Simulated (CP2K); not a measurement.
# Energy of MnS along an even scaling of the cell

System: MnS (Fm-3m, 2 atoms in the cell).
Method: Kohn-Sham DFT of a periodic cell, PBE, GTH-PBE with UZH-TZVP basis, spin-polarised (CP2K 2026.2).

The 6 runs differ only in the geometry, by an even scaling of the cell at fixed fractional positions. The structure derives from an entry of the Crystallography Open Database.

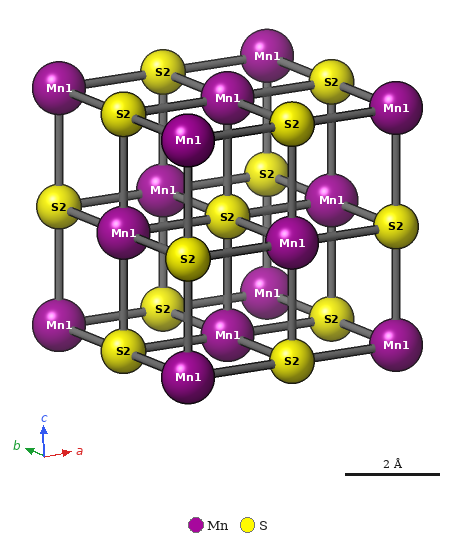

Figure 1. The structure of run 4 (ball-and-stick view of the cell 4 times as large as that of the calculation, set on its symmetry axes, seen at an oblique angle; atoms are numbered from 1 in the order of the input).

### Input of run 4
```
&GLOBAL
  PROJECT mns_eos
  RUN_TYPE ENERGY_FORCE
  PRINT_LEVEL LOW
&END GLOBAL
&FORCE_EVAL
  METHOD QS
  STRESS_TENSOR ANALYTICAL
  &DFT
    BASIS_SET_FILE_NAME BASIS_MOLOPT_UZH
    POTENTIAL_FILE_NAME POTENTIAL_UZH
    UKS T
    MULTIPLICITY 6
    WFN_RESTART_FILE_NAME previous-RESTART.kp
    &MGRID
      CUTOFF 450
      REL_CUTOFF 60
      NGRIDS 4
    &END MGRID
    &QS
      METHOD GPW
      EPS_DEFAULT 1.0E-10
    &END QS
    &KPOINTS
      SCHEME MONKHORST-PACK 9 9 9
      GAMMA_CENTERED T
      SYMMETRY T
      SYMMETRY_BACKEND SPGLIB
    &END KPOINTS
    &SCF
      SCF_GUESS RESTART
      EPS_SCF 1.0E-6
      MAX_SCF 150
      ADDED_MOS 13 18
      CHOLESKY OFF
      EPS_EIGVAL 1.0E-7
      &DIAGONALIZATION ON
        ALGORITHM STANDARD
      &END DIAGONALIZATION
      &MIXING ON
        METHOD BROYDEN_MIXING
        ALPHA 0.2
        BETA 1.5
        NBUFFER 10
      &END MIXING
      &SMEAR ON
        METHOD FERMI_DIRAC
        ELECTRONIC_TEMPERATURE 580.23
      &END SMEAR
    &END SCF
    &XC
      &XC_FUNCTIONAL PBE
      &END XC_FUNCTIONAL
    &END XC
    &PRINT
      &KPOINTS ON
      &END KPOINTS
      &MULLIKEN ON
      &END MULLIKEN
      &MO ON
        ENERGIES T
        OCCUPATION_NUMBERS T
        &EACH
          QS_SCF 0
        &END EACH
        ADD_LAST NUMERIC
      &END MO
    &END PRINT
  &END DFT
  &SUBSYS
    &CELL
      A 3.7077127766 0.0000000000 0.0000000000
      B 1.8538563883 3.2109734545 0.0000000000
      C 1.8538563883 1.0703244848 3.0273348052
      PERIODIC XYZ
    &END CELL
    &COORD
      SCALED
      Mn  0.0000000000 0.0000000000 0.0000000000
      S   0.5000000000 0.5000000000 0.5000000000
    &END COORD
    &KIND Mn
      BASIS_SET TZVP-MOLOPT-PBE-GTH-q15
      POTENTIAL GTH-PBE-q15
      MAGNETIZATION 4.0
    &END KIND
    &KIND S
      BASIS_SET TZVP-MOLOPT-PBE-GTH-q6
      POTENTIAL GTH-PBE-q6
    &END KIND
    &PRINT
      &ATOMIC_COORDINATES ON
      &END ATOMIC_COORDINATES
      &CELL ON
      &END CELL
    &END PRINT
  &END SUBSYS
  &PRINT
    &FORCES ON
    &END FORCES
    &STRESS_TENSOR ON
    &END STRESS_TENSOR
  &END PRINT
&END FORCE_EVAL
```

Command:
```bash
OMP_NUM_THREADS=1 cp2k.psmp -i mns_eos.inp -o mns_eos.out
```

Lattice vectors (Å) and fractional positions of run 4:
```
   3.707713    0.000000    0.000000
   1.853856    3.210973    0.000000
   1.853856    1.070324    3.027335
Mn  0.000000  0.000000  0.000000
S   0.500000  0.500000  0.500000
```

Run 5 differs from it as follows:
```diff
-      A 3.7077127766 0.0000000000 0.0000000000
-      B 1.8538563883 3.2109734545 0.0000000000
-      C 1.8538563883 1.0703244848 3.0273348052
+      A 3.7317895083 0.0000000000 0.0000000000
+      B 1.8658947541 3.2318245157 0.0000000000
+      C 1.8658947541 1.0772748386 3.0469933742
```

### Results, with one run withheld

```csv
run,volume per atom (Å³),"free energy per atom, from the lowest run given (meV)",pressure (GPa)
1,16.607,7.52,3.13
2,16.961,2.24,1.68
3,17.314,0.00,0.37
4,18.021,3.60,−1.95
5,18.374,?,?
6,18.727,16.85,−4.00
```

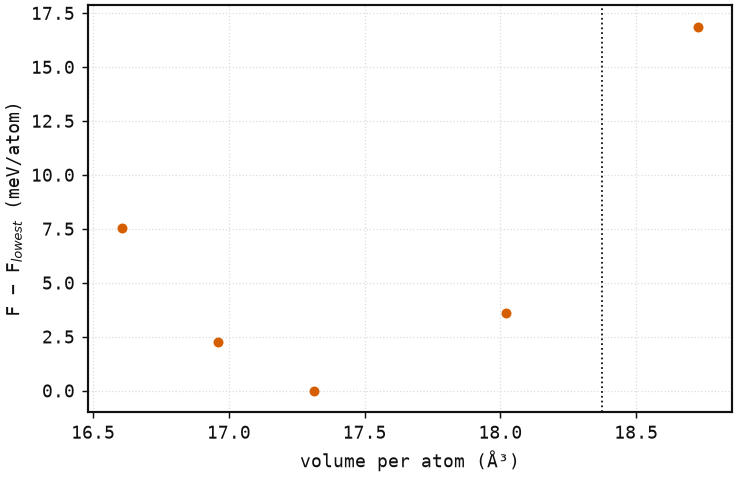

Figure 2. Free energy per atom of the runs given; the dotted line marks run 5.

Estimate the energy of run 5 from the others.

A cubic polynomial in V^(−2/3) (the Birch–Murnaghan form), fitted to the 5 runs given, misses them by at most 0.01 meV per atom. With x = V^(−2/3) − 0.14836 Å⁻², it reads F = −0.077589 − 293.93 x + 3.3808e+05 x² − 1.6585e+06 x³ (meV per atom). At run 5 it gives 9.11 meV per atom, and the run itself gives 9.09. The slope of the fit gives a pressure −dF/dV of −3.02 GPa there, and the run prints −3.02 GPa. The fit has its minimum at 17.423 Å³ per atom, where V d²F/dV² gives 60.8 GPa: the bulk modulus at this level, since symmetry fixes the shape and the positions.

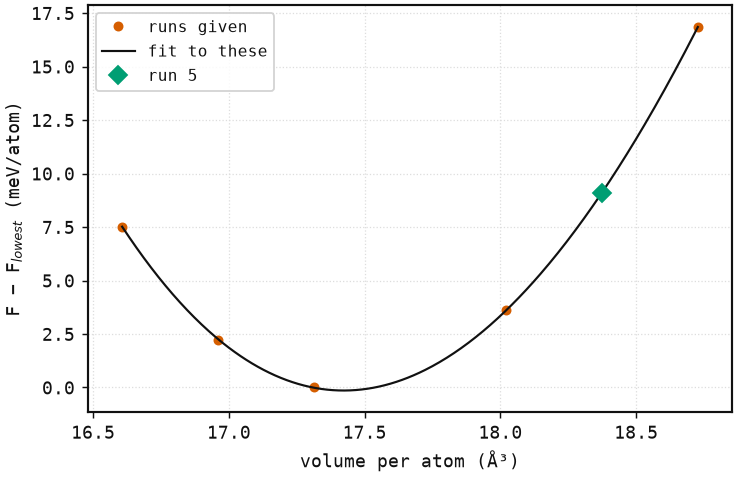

Figure 3. The fit and the withheld run.

### Some lines of the output (run 5)
```
[...]
  Fermi energy:                                                 0.28365181319621
  Total energy:                                              -113.76881369702119
  Total energy (extrapolated to T->0):                       -113.76873255930863
 MO| E(Fermi):            0.283652 a.u.          7.718558 eV
 MO| Band gap:            0.170198 a.u.          4.631327 eV
 MO| Band gap:            0.154481 a.u.          4.203634 eV
 MO| Band gap:            0.130992 a.u.          3.564461 eV
 MO| Band gap:            0.133796 a.u.          3.640772 eV
 MO| Band gap:            0.106319 a.u.          2.893084 eV
 MO| Band gap:            0.119448 a.u.          3.250356 eV
 MO| Band gap:            0.092527 a.u.          2.517788 eV
 MO| Band gap:            0.134632 a.u.          3.663516 eV
 MO| Band gap:            0.105529 a.u.          2.871582 eV
 MO| Band gap:            0.130144 a.u.          3.541395 eV
```

Run times: 6 timed runs behind this (PBE single point; inputs of 2 atoms) needed 2.6 to 6.6 min of wall time each (median 2.9 min), on one thread of Arm Neoverse V1. The hosts were shared with other jobs, which can slow a run.
